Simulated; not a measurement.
**FeSe: magnetic states**

This session on FeSe sets out to test the held total moment.

Method: DFT PBE, scalar-relativistic, plane waves, PAW.

1 further run of the same task is left out (it didn't finish).

## 1. The system as given

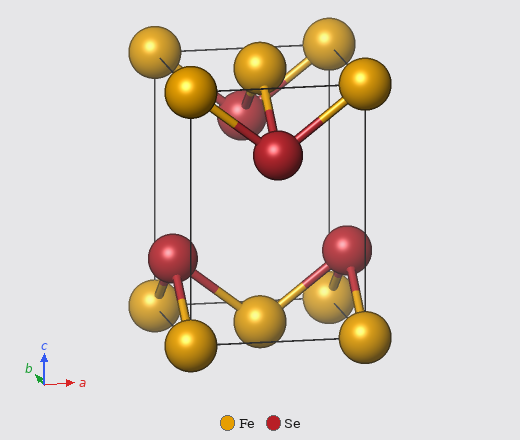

The starting structure, seen slightly off an axis (iron amber, selenium red). Atoms on the faces are drawn again on the opposite ones.

Coordinates:

```xyz
4
Lattice="3.7735 0.0000 0.0000 0.0000 3.7735 0.0000 0.0000 0.0000 5.5223" Properties=species:S:1:pos:R:3 pbc="T T T"
Fe    0.0000    0.0000    0.0000
Fe    1.8868    1.8868    0.0000
Se    0.0000    1.8868    1.4648
Se    1.8868    0.0000    4.0574
```

The structure comes from the Crystallography Open Database; it is used as listed.

## 2. The base input

File input.yaml:

```yaml
crystal:
  lattice:
    - [3.77354, 0.0, 0.0]
    - [0.0, 3.77354, 0.0]
    - [0.0, 0.0, 5.52226]
  atoms:
    - { symbol: Fe, position: [0.0, 0.0, 0.0], spin: -2.19 }
    - { symbol: Fe, position: [0.5, 0.5, 0.0], spin: 2.19 }
    - { symbol: Se, position: [0.0, 0.5, 0.26526] }
    - { symbol: Se, position: [0.5, 0.0, 0.73474] }
basis:
  ecutwfc: 420
kpoints:
  mp_grid: { grid: [12, 12, 8] }
hamiltonian:
  xc: pbe
scf:
  occupations: { method: gaussian, width: 0.1 }
output:
  forces: true
  stress: true
  eigenvalues: true
  populations: true
magnetization:
  spin_polarized: true
```

It was run beforehand and gave: -4975.0575 eV/atom at zero smearing, pressure -2.09 GPa, largest force 0.552 eV/Å, no gap on the mesh, site moments Fe -1.99, Fe +1.99 μB, in 15 SCF cycles and 81 s.

## 3. Held total moment: 0 μB

File input.yaml:

```yaml
crystal:
  lattice:
    - [3.77354, 0.0, 0.0]
    - [0.0, 3.77354, 0.0]
    - [0.0, 0.0, 5.52226]
  atoms:
    - { symbol: Fe, position: [0.0, 0.0, 0.0] }
    - { symbol: Fe, position: [0.5, 0.5, 0.0] }
    - { symbol: Se, position: [0.0, 0.5, 0.26526] }
    - { symbol: Se, position: [0.5, 0.0, 0.73474] }
basis:
  ecutwfc: 420
kpoints:
  mp_grid: { grid: [12, 12, 8] }
hamiltonian:
  xc: pbe
scf:
  occupations: { method: gaussian, width: 0.1 }
  lower_state_search: "off"
output:
  forces: true
  stress: true
  eigenvalues: true
magnetization:
  spin_polarized: true
  initial_magnetization: 0.0
  spin_locking: { lock_magnetization: hard }
```

The program printed, cut to the lines that bear on the results:

```text
Warning: output.stress: scf.convergence.dr2_threshold = 1e-7 eV (the SCF's general default) is looser than the 4e-10 eV advised for a printed stress (1e-10 eV for each atom of the cell: 4). What an SCF threshold leaves in a stress goes as its square root, and in the free energy as the [...]
Warning: RAYON_NUM_THREADS=2 ignored (pool sized by the plan → 2); use --threads N
[...]
Pseudopotentials: kind: paw
Pseudopotential: Fe, paw, valence charge 16, recommended cutoff 420 eV (normal), Fe.paw
Pseudopotential: Se, paw, valence charge 16, recommended cutoff 420 eV (normal), Se.paw
Functional definition: PBE
[...]
Crystal: 4 atoms, lattice volume = 78.635 Å³
Basis set: ecut = 420 eV, 1507 PW (Γ), exchange–correlation on 54×54×80 points (8 copies of the dense FFT grid, shifted against one another)
Bands: 39, of which v1, the nominal top of the filled ones, is band 32 counted from 1 (31 counted from 0)
Symmetry: 16 space group operations
Space group: P4/nmm (ITA 129), of the structure as read, at distance tolerance 4.3e-5 Å
k-points: 140 of 1152
[...]
SCF iter   1: F=—  HF=-19918.927958 eV  |F-HF|=—  |Δ(HF+E_count)|=         —  Δρ=2.03e-1 (↑2.03e-1 ↓2.03e-1)  dr2=1.85e2  dr2_m=0.00e0  M=0.000 μB ∫|m|=0.000 μB  β_m=0.30  ethr=3.10e-3  ⟨swp⟩=5.9  Hψ=19454  notcnv=0  defer=4
[...]
spin=Collinear: Kerker preconditioning applied to the charge; magnetization (m = ρ↑ − ρ↓) channel mixes plain (no charge-response kernel on spin).
[...]
SCF iter  14: F=-19899.921366 eV  HF=-19899.921366 eV  |F-HF|=1.22e-9  |Δ(HF+E_count)|=   2.37e-8  Δρ=9.88e-7 (↑9.88e-7 ↓9.88e-7)  dr2=2.64e-9  dr2_m=0.00e0  M=0.000 μB ∫|m|=0.000 μB  ethr=5.22e-11  ⟨swp⟩=2.0  Hψ=16078  notcnv=0
[...]
SCF converged after 14 iterations
Stability checked in part: among states of this total moment the steps that led to this state did not find it unstable. No probe was made; neither looks for a lower state of another moment (fixed_total_moment; see scf.lower_state_search)
an eigenvalue changed by more than its tolerance at an iteration that met the thresholds in force, so the SCF went on 1 time: the last check found none over its tolerance
Magnetization: 0.0000 μB (32.0000 up, 32.0000 down)
Absolute magnetization: 0.0000 μB (∫|ρ↑−ρ↓|)
Spin contamination: 0.0000 ħ² per cell (⟨S²⟩ above its minimum at these occupations)
Per-site moments (μB) at R_I (Å): [(0.0, 0.9853175095608421), (0.0, 0.9853175095608421), (0.0, 0.9853175095608421), (0.0, 0.9853175095608423)]
Free energy (F): -19899.921366 eV
[...]
E sigma→0 (E₀):  -19899.912518 eV
Entropy (-TS):   -0.017695 eV (-4.424 meV/atom)
Fermi energy:    10.324610 (↑ 10.324610, ↓ 10.324610) eV
[...]
--- Forces (eV/Å), atoms counted from 1 ---
  atom   1  Fe    -0.00000000     0.00000000     0.00000000
  atom   2  Fe     0.00000000     0.00000000    -0.00000000
  atom   3  Se     0.00000000     0.00000000    -1.68681285
  atom   4  Se    -0.00000000     0.00000000     1.68681285
[...]
--- Stress (GPa, compression-positive) ---
       -9.293329      -0.000000       0.000000
       -0.000000      -9.293329       0.000000
        0.000000       0.000000      -7.988643
  P = ⅓ Tr σ = -8.8584 GPa (-88.584 kbar)
--- Band table (eV; the first three rows and the last of 280) ---
[...]
```

It took 29 s on 2 threads of an x86-64 CPU, shared host; peak memory 0.79 GiB.

Result: -4974.9781 eV/atom at zero smearing, pressure -8.86 GPa, largest force 1.687 eV/Å and no gap on the mesh. The log warns that no starting moments were given.

## 4. Held total moment: 1.25 μB

input.yaml, as its differences from that of step 3:

```diff
@@ -25,3 +25,3 @@
   spin_polarized: true
-  initial_magnetization: 0.0
+  initial_magnetization: 1.25
   spin_locking: { lock_magnetization: hard }
```

The program printed, cut to the lines that bear on the results:

```text
Warning: output.stress: scf.convergence.dr2_threshold = 1e-7 eV (the SCF's general default) is looser than the 4e-10 eV advised for a printed stress (1e-10 eV for each atom of the cell: 4). What an SCF threshold leaves in a stress goes as its square root, and in the free energy as the [...]
Warning: RAYON_NUM_THREADS=2 ignored (pool sized by the plan → 2); use --threads N
[...]
Pseudopotentials: kind: paw
Pseudopotential: Fe, paw, valence charge 16, recommended cutoff 420 eV (normal), Fe.paw
Pseudopotential: Se, paw, valence charge 16, recommended cutoff 420 eV (normal), Se.paw
Functional definition: PBE
[...]
Crystal: 4 atoms, lattice volume = 78.635 Å³
Basis set: ecut = 420 eV, 1507 PW (Γ), exchange–correlation on 54×54×80 points (8 copies of the dense FFT grid, shifted against one another)
Bands: 40, of which v1, the nominal top of the filled ones, is band 32 counted from 1 (31 counted from 0)
Symmetry: 16 space group operations
Space group: P4/nmm (ITA 129), of the structure as read, at distance tolerance 4.3e-5 Å
[...]
Magnetization: 1.2500 μB (32.6250 up, 31.3750 down)
Absolute magnetization: 1.5024 μB (∫|ρ↑−ρ↓|, with the PAW one-centre terms)
Spin contamination: 0.0410 ħ² per cell (⟨S²⟩ above its minimum at these occupations)
Per-site moments (μB) at R_I (Å): [(0.6571325256636907, 0.9853175095608421), (0.6571325256636908, 0.9853175095608421), (-0.0405614146008128, 0.9853175095608421), (-0.04056141460081276, 0.9853175095608423)]
Free energy (F): -19899.906110 eV
[...]
E sigma→0 (E₀):  -19899.894574 eV
Entropy (-TS):   -0.023071 eV (-5.768 meV/atom)
Fermi energy:    10.417991 (↑ 10.476656, ↓ 10.359326) eV
[...]
--- Forces (eV/Å), atoms counted from 1 ---
  atom   1  Fe    -0.00000000     0.00000000     0.00000000
  atom   2  Fe     0.00000000     0.00000000    -0.00000000
  atom   3  Se     0.00000000     0.00000000    -1.29263277
  atom   4  Se    -0.00000000     0.00000000     1.29263277
[...]
--- Stress (GPa, compression-positive) ---
       -9.195356      -0.000000       0.000000
       -0.000000      -9.195356      -0.000000
        0.000000      -0.000000      -5.840497
  P = ⅓ Tr σ = -8.0771 GPa (-80.771 kbar)
--- Band table (eV; the first three rows and the last of 280) ---
[...]
```

Run time: 35 s. Hardware: 2 threads of an x86-64 CPU, shared host; peak memory 0.84 GiB.

Result: -4974.9736 eV/atom at zero smearing, pressure -8.08 GPa, largest force 1.293 eV/Å and no gap on the mesh. Site moments in spheres: Fe +0.66 (×2) μB; cell moment 1.25 μB.

## 5. Held total moment: 2.5 μB

input.yaml, as its differences from that of step 4:

```diff
@@ -25,3 +25,3 @@
   spin_polarized: true
-  initial_magnetization: 1.25
+  initial_magnetization: 2.5
   spin_locking: { lock_magnetization: hard }
```

The program printed, cut to the lines that bear on the results:

```text
Warning: output.stress: scf.convergence.dr2_threshold = 1e-7 eV (the SCF's general default) is looser than the 4e-10 eV advised for a printed stress (1e-10 eV for each atom of the cell: 4). What an SCF threshold leaves in a stress goes as its square root, and in the free energy as the [...]
Warning: RAYON_NUM_THREADS=2 ignored (pool sized by the plan → 2); use --threads N
[...]
Pseudopotentials: kind: paw
Pseudopotential: Fe, paw, valence charge 16, recommended cutoff 420 eV (normal), Fe.paw
Pseudopotential: Se, paw, valence charge 16, recommended cutoff 420 eV (normal), Se.paw
Functional definition: PBE
[...]
Crystal: 4 atoms, lattice volume = 78.635 Å³
Basis set: ecut = 420 eV, 1507 PW (Γ), exchange–correlation on 54×54×80 points (8 copies of the dense FFT grid, shifted against one another)
Bands: 40, of which v1, the nominal top of the filled ones, is band 32 counted from 1 (31 counted from 0)
Symmetry: 16 space group operations
Space group: P4/nmm (ITA 129), of the structure as read, at distance tolerance 4.3e-5 Å
[...]
Magnetization: 2.5000 μB (33.2500 up, 30.7500 down)
Absolute magnetization: 2.7264 μB (∫|ρ↑−ρ↓|, with the PAW one-centre terms)
Spin contamination: 0.0744 ħ² per cell (⟨S²⟩ above its minimum at these occupations)
Per-site moments (μB) at R_I (Å): [(1.236645876987016, 0.9853175095608421), (1.2366458769870157, 0.9853175095608421), (-0.038442756491747526, 0.9853175095608421), (-0.038442756491748005, 0.9853175095608423)]
Free energy (F): -19899.829309 eV
[...]
E sigma→0 (E₀):  -19899.812465 eV
Entropy (-TS):   -0.033687 eV (-8.422 meV/atom)
Fermi energy:    10.408198 (↑ 10.452439, ↓ 10.363956) eV
[...]
--- Forces (eV/Å), atoms counted from 1 ---
  atom   1  Fe    -0.00000000     0.00000000     0.00000000
  atom   2  Fe     0.00000000     0.00000000    -0.00000000
  atom   3  Se     0.00000000     0.00000000    -0.37500678
  atom   4  Se    -0.00000000     0.00000000     0.37500678
[...]
--- Stress (GPa, compression-positive) ---
       -8.319478      -0.000000       0.000000
       -0.000000      -8.319478      -0.000000
        0.000000      -0.000000      -0.676359
  P = ⅓ Tr σ = -5.7718 GPa (-57.718 kbar)
--- Band table (eV; the first three rows and the last of 280) ---
[...]
```

It took 54 s on 2 threads of an x86-64 CPU, shared host; peak memory 0.84 GiB.

Result: -4974.9531 eV/atom at zero smearing, pressure -5.77 GPa, largest force 0.375 eV/Å and no gap on the mesh. Site moments in spheres: Fe +1.24 (×2) μB; cell moment 2.50 μB.

## 6. Held total moment set to 3.75 μB

input.yaml, as its differences from that of step 5:

```diff
@@ -25,3 +25,3 @@
   spin_polarized: true
-  initial_magnetization: 2.5
+  initial_magnetization: 3.75
   spin_locking: { lock_magnetization: hard }
```

The program printed, cut to the lines that bear on the results:

```text
[...]
SCF converged after 13 iterations
Stability checked in part: among states of this total moment the steps that led to this state did not find it unstable. No probe was made; neither looks for a lower state of another moment (fixed_total_moment; see scf.lower_state_search)
Magnetization: 3.7500 μB (33.8750 up, 30.1250 down)
Absolute magnetization: 3.9698 μB (∫|ρ↑−ρ↓|, with the PAW one-centre terms)
Spin contamination: 0.0976 ħ² per cell (⟨S²⟩ above its minimum at these occupations)
Per-site moments (μB) at R_I (Å): [(1.828752041856718, 0.9853175095608421), (1.8287520418567171, 0.9853175095608421), (-0.03277101820873348, 0.9853175095608421), (-0.032771018208732274, 0.9853175095608423)]
Free energy (F): -19899.788909 eV
[...]
E sigma→0 (E₀):  -19899.777638 eV
Entropy (-TS):   -0.022541 eV (-5.635 meV/atom)
Fermi energy:    10.366502 (↑ 10.411601, ↓ 10.321403) eV
[...]
--- Forces (eV/Å), atoms counted from 1 ---
  atom   1  Fe    -0.00000000     0.00000000     0.00000000
  atom   2  Fe     0.00000000     0.00000000    -0.00000000
  atom   3  Se     0.00000000     0.00000000     0.35132964
  atom   4  Se    -0.00000000     0.00000000    -0.35132964
[...]
--- Stress (GPa, compression-positive) ---
       -5.447952      -0.000000       0.000000
       -0.000000      -5.447952      -0.000000
        0.000000      -0.000000       3.243008
  P = ⅓ Tr σ = -2.5510 GPa (-25.510 kbar)
--- Band table (eV; the first three rows and the last of 280) ---
[...]
```

It took 34 s on 2 threads of an x86-64 CPU, shared host; peak memory 0.84 GiB.

Read-out: -4974.9444 eV/atom at zero smearing, pressure -2.55 GPa, largest force 0.351 eV/Å and no gap on the mesh. Site moments in spheres: Fe +1.83 (×2) μB; cell moment 3.75 μB.

[end of part 1 of 2]
